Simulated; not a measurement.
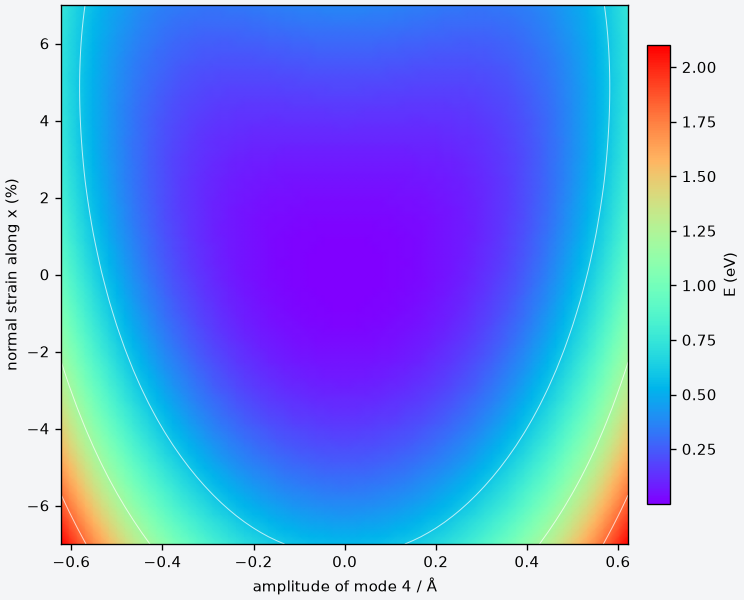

ZrO₂ (P4_2/nmc, No. 137; 6 atoms in the cell). The energy is mapped over a normal mode and a strain (zone-centre modes of the 6-atom cell of this scan) (x along [1 0 0], y along [0 1 0], z along [0 0 1] of the conventional cell). Coordinates scanned: (1) amplitude of mode 4 (115 cm⁻¹), largest displacement in the unstrained cell; (2) normal strain along x. Nothing is relaxed (the pattern is fixed in fractional coordinates). The scan uses an 11 × 7 grid; 42 points were computed and 35 follow by symmetry. Points are written as (first, second). All energies are given in eV per cell relative to the lowest grid point. These are results of an electronic-structure code, DFT PBEsol, scalar-relativistic, plane waves, PAW, not measurements. Settings: cutoff 520 eV, k-mesh 6×6×6, gaussian smearing 0.05 eV, no spin polarisation.

In the figure: a smooth colour map with a few white contour lines. Between grid points the surface is interpolated.

The lowest grid point is at (0.000 Å, 0.00 %). It is the only kind of minimum in the scanned range. The highest grid point, (−0.622 Å, −7.00 %), lies 2.10 eV above the lowest. The gap on the k-mesh is 4.0 eV at the lowest point and runs from 3.1 to 4.4 eV over the map.

The level of theory is changed to DFT PBE, scalar-relativistic, plane waves, PAW; with it change k-mesh 6×6×4 (before 6×6×6), the cell, relaxed at the new level (first cell vector 3.621 Å, before 3.584 Å).

Q: What will the new map look like?

A: The lowest place stays at (0.000 Å, 0.00 %). The span from the lowest to the highest grid point shrinks from 2.10 to 1.61 eV. In the new map: the gap on the k-mesh is 4.1 eV at the lowest point and runs from 3.1 to 4.3 eV over the map.

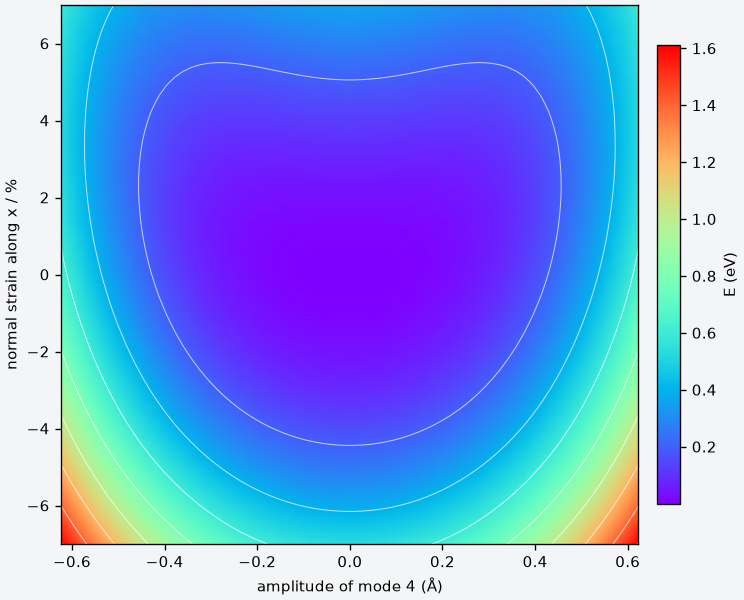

The map after the change, on a colour scale of its own. In the figure: a smooth colour map with a few white contour lines. Between grid points the surface is interpolated.

PAW datasets: the set soft_1.

Timing: of two timed runs behind this (inputs of 6 atoms), the shorter took 6.1 min of wall time and the longer 8.4 min, on 2 threads of Arm Neoverse N1 or Arm Neoverse V1. Launch command: `dft run input.yaml --threads 2 --pin off --max-ram 4096MiB --backend cpu --events-out ev --progress --plain --runs-dir out`. The hosts were shared, and the program was a development build.
